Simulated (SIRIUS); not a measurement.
System: wurtzite CdTe, space group P6_3mc, 4 atoms in the cell.

```xyz
4
Lattice="4.6333 0.0000 0.0000 -2.3166 4.0125 0.0000 0.0000 0.0000 7.6024" Properties=species:S:1:pos:R:3 pbc="T T T"
Te    2.3166    1.3375    6.6494
Te    0.0000    2.6750    2.8481
Cd    2.3166    1.3375    3.8040
Cd    0.0000    2.6750    0.0028
```

Computed with SIRIUS 7.12.0: PBEsol, all-electron FP-LAPW, no spin polarisation, no spin-orbit coupling, 7×7×4 k mesh, Fermi-Dirac smearing of 0.05 eV.

Predict the main features of the band structure. The path is Γ–M–K–Γ–A–L–H–A.

The material is gapped. The gap along this path is 0.58 eV and direct: both edges lie at Γ. Two bands meet at the valence-band top at Γ: it is doubly degenerate (spin aside). The next level lies only 0.07 eV lower. The top valence band spans 1.7 eV and the lowest conduction band 2.9 eV. The direct gaps are 5.01 eV at K, 2.30 eV at A and 3.90 eV at H.

Spin-orbit coupling is left out, which matters for Te. LDA, GGA and most meta-GGA functionals understate gaps. The usual form of CdTe is zincblende.

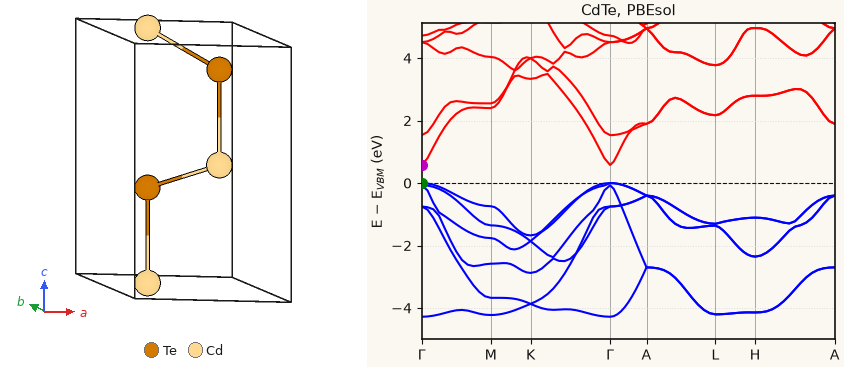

Band structure, beside the structure. Energies are counted from the top of the valence band. The path runs straight from each named point to the next.

A run of the PBEsol band structure behind this (4 atoms in its input) took 9.7 min of wall time on one thread of Intel Xeon at 2.5 GHz (Skylake/Cascade Lake). The host was shared with other jobs, which can slow a run.
